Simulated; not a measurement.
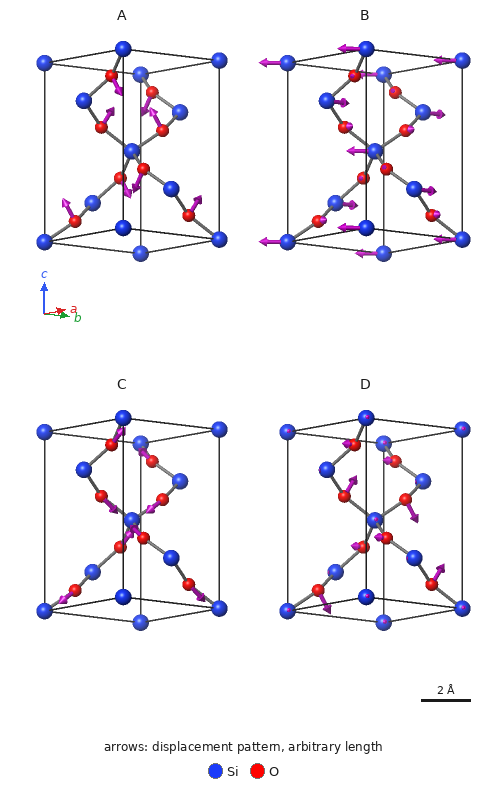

Four optical modes of a crystal of SiO$_{2}$ at 1.02 times its rest volume at the zone centre, in no order (one member of each degenerate set). Displacements are drawn as purple arrows; their common scale and sign are arbitrary. A ball-and-stick model of the conventional cell (2 times the calculation's cell), seen from a free direction. Lengths and directions refer to the drawn axes.

Theory: DFT PBE, scalar-relativistic, plane waves, PAW. Set-up: plane-wave cutoff 420 eV; k-point mesh 6 × 6 × 6; occupations fixed; no spin polarisation.

Frequencies are those without the non-analytic (LO–TO) term.

Order them from the lowest to the highest frequency (imaginary ones first).

Answer. D (119 cm⁻¹), A (351 cm⁻¹), B (746 cm⁻¹), C (1100 cm⁻¹). D, E: It mainly bends the O–Si bonds; the kinetic energy is shared as O 99 %, Si 1 %. A, A₂: The Si atoms stay at rest; atoms of one kind move against one another, with no net shift of their sublattice; the O–Si bond lengths don't change to first order, so for these it is a bending, tilting or sliding motion. B, E: The kinetic energy is shared as Si 90 %, O 10 %. C, A₂: The Si atoms stay at rest; atoms of one kind move against one another, with no net shift of their sublattice; of the bonds it mainly stretches O–Si, some lengthening while others shorten.

Cost: the PBE phonon run behind this took 1.7 min of wall time on 2 threads of Arm Neoverse V2, with a peak memory of 1.1 GiB. Command: `dft run input.yaml --threads 2 --pin off --max-ram 7168MiB --backend cpu --events-out ev --progress --plain --runs-dir out`. The host was shared, so the time is rough. The program was a development build.
